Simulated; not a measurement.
System: Ga₂AsP, space group R3m (No. 160).

Input file:
```
crystal:
  lattice:
    - [1.9610222864, 1.1321967449, 6.4092213348]
    - [-1.9610222864, 1.1321967449, 6.4092213348]
    - [0.0, -2.2643934898, 6.4092213348]
  atoms:
    - { symbol: Ga, position: [0.9975072169, 0.9975072169, 0.9975072169] }
    - { symbol: Ga, position: [0.5025834837, 0.5025834837, 0.5025834837] }
    - { symbol: P, position: [0.6251099322, 0.6251099322, 0.6251099322] }
    - { symbol: As, position: [0.1247993571, 0.1247993571, 0.1247993571] }
basis:
  ecutwfc: 420
kpoints:
  mp_grid: { grid: [12, 12, 12] }
hamiltonian:
  xc: pbesol
scf:
  occupations: { method: fixed }
output:
  eigenvalues: true
phonons:
  method: dfpt
  dielectric: true
  rigid_motions: translations
  raman: true
  eigenvectors: true
```

Run as:
```bash
dft run input.yaml --threads 2 --pin off --max-ram 6144MiB --backend cpu --events-out ev --progress --plain --runs-dir out
```

Method: optical phonons of an insulator on the approach to the zone centre along x, y and z with the field of polar modes, imaginary frequencies are negative; plane waves with PAW datasets. Level: PBEsol, no spin polarisation.

```tsv
setting	value
wave cutoff	420 eV
k mesh	12×12×12
occupations	fixed
pressure	0 GPa
```

Predict the polar optical modes, transverse and longitudinal, for each direction of approach to the zone centre.

Along x the polar lines lie at 249.9, 270.3, 276.9, 339.5, 350.6, 357.9 cm⁻¹; along y the polar lines lie at 249.9, 270.3, 276.9, 339.5, 350.6, 357.9 cm⁻¹; along z the polar lines lie at 256.6, 270.3, 339.5, 368.9 cm⁻¹ (lines above 2 % of the strongest).

| at | frequency (cm⁻¹) | degeneracy | dipole strength ((D/Å)²/amu) |
| --- | --- | --- | --- |
| x | 67.6 | 1 | 0 |
| x | 67.6 | 1 | 0 |
| x | 219.5 | 1 | 0.003 |
| x | 249.9 | 1 | 1.98 |
| x | 270.3 | 1 | 2.27 |
| x | 276.9 | 1 | 1.3 |
| x | 339.5 | 1 | 5.66 |
| x | 350.6 | 1 | 5.96 |
| x | 357.9 | 1 | 6.62 |
| y | 67.6 | 1 | 0 |
| y | 67.6 | 1 | 0 |
| y | 219.5 | 1 | 0.003 |
| y | 249.9 | 1 | 1.98 |
| y | 270.3 | 1 | 2.27 |
| y | 276.9 | 1 | 1.3 |
| y | 339.5 | 1 | 5.66 |
| y | 350.6 | 1 | 5.96 |
| y | 357.9 | 1 | 6.62 |
| z | 67.6 | 2 | 0 |
| z | 219.5 | 1 | 0.001 |
| z | 256.6 | 1 | 1.32 |
| z | 270.3 | 2 | 4.53 |
| z | 339.5 | 2 | 11.3 |
| z | 368.9 | 1 | 6.62 |

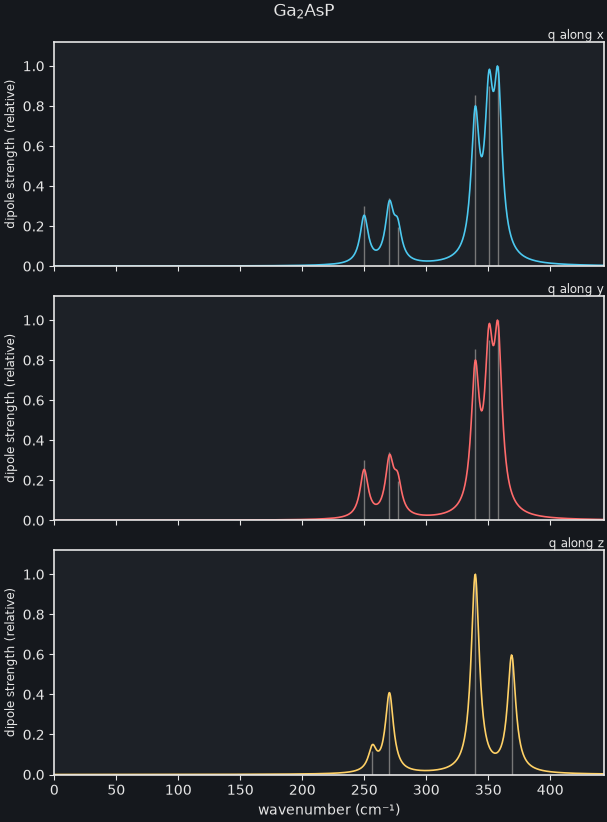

Lines are broadened by Lorentzians of 8 cm⁻¹ full width; each panel is scaled to its strongest line.

Caveats: response not fully shown to be converged on the k mesh.
